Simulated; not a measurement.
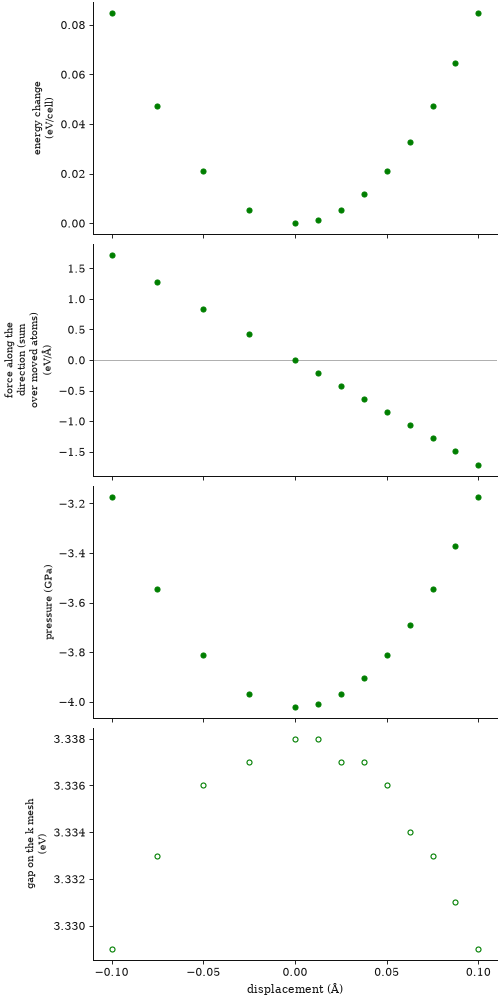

The plot gives the computed energy change, force along the direction (sum over moved atoms), pressure and gap on the k mesh against displacement for MgO, space group P6_3/mmc (No. 194).

The given structure:
```
CELL_PARAMETERS angstrom
3.48638 0.00000 0.00000
-1.74319 3.01929 0.00000
0.00000 0.00000 4.17804
ATOMIC_POSITIONS crystal
Mg 0.66667 0.33333 0.75000
Mg 0.33333 0.66667 0.25000
O 0.66667 0.33333 0.25000
O 0.33333 0.66667 0.75000
```

Calculation: all atoms of one element of a crystal moved along a line, all else fixed, by plane-wave density functional theory with PAW datasets, free energies less that of the undisturbed cell, pressure positive in compression; scalar-relativistic. Level: LDA, no spin polarisation.

```
       setting                                        value
   wave cutoff                                       420 eV
        k mesh                                        6×6×6
   occupations                                     Gaussian
smearing width                                      0.05 eV
       k shift                       (0, 0, 0) (mesh steps)
         start                                     as given
 moved element                                           Mg
     direction  (0.7071, 0.7071, 0) (Cartesian unit vector)
```

The points at displacement −0.075, −0.025, 0.05 and 0.1 follow from computed ones by symmetry.

Is the given structure stable along this path?

Answer. Yes: the energy rises on both sides of the starting structure, which is therefore a minimum along this path.

How does the force along the direction (sum over moved atoms) vary with displacement?

Answer. It falls from 1.72 eV/Å at displacement −0.1000 Å to −1.72 eV/Å at 0.1000 Å, and changes sign near 0.000 Å.

Read off the course of the pressure.

Answer. It goes from −3.173 GPa at displacement −0.1000 Å to −3.173 GPa at 0.1000 Å, not monotonically, with a low of −4.022 GPa at 0.0000 Å.

How does the gap on the k mesh respond?

Answer. It stays open and runs from 3.329 eV at displacement −0.1000 Å to 3.329 eV at 0.1000 Å, with its largest value, 3.338 eV, at 0.0000 Å.

What does the calculation give for the harmonic force constant k (E = k x²/2 near the start)?

Answer. 16.7 eV/Å².

Limits of the calculation: reference crystal is not relaxed.

Timing: 9 of the runs behind this (LDA single point; inputs of 4 atoms) took 2.1 to 10 s of wall time each (median 7.2 s), on one thread of AMD EPYC (Zen 3). Launch command: `dft run input.yaml --threads 1 --pin off --max-ram 2560MiB --backend cpu --events-out ev --progress --plain --runs-dir out`. The hosts were shared with other jobs. The program was a development build.
